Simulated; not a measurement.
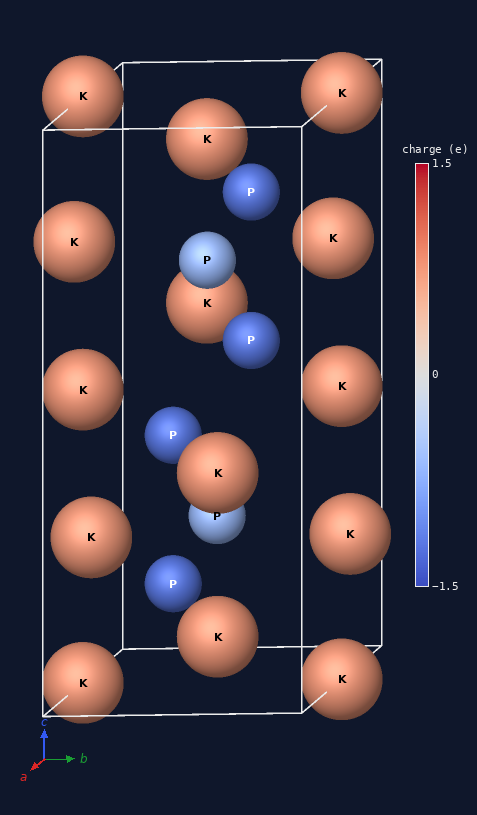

Crystal structure, spheres-only style, seen slightly off an axis. Atoms at the boundary of the cell (the run's own, in a reduced setting) (the box) are drawn once for each face, edge or corner they touch. The atoms of this K$_{4}$P$_{3}$ cell are coloured by their Bader charge.

All computed values are from DFT, PAW plane waves, r2SCAN. Settings: a kinetic-energy cutoff of 500 eV, k-points about 0.17 Å⁻¹ apart, Fermi-Dirac smearing of 0.1 eV, no spin polarisation.

**Summarise the charge transfer.**

Most positive: K; most negative: P. Charges: about K +0.7 e; P -1.2 to -0.6 e.

The structure is a structure as deposited in the Crystallography Open Database, scaled to 97.0 % of the listed volume; no relaxation was done. A calculation with the program used it as input.

Run time: the run behind this (14 atoms in its input) took 4.6 min on one thread (processor not recorded). The program was a development build.
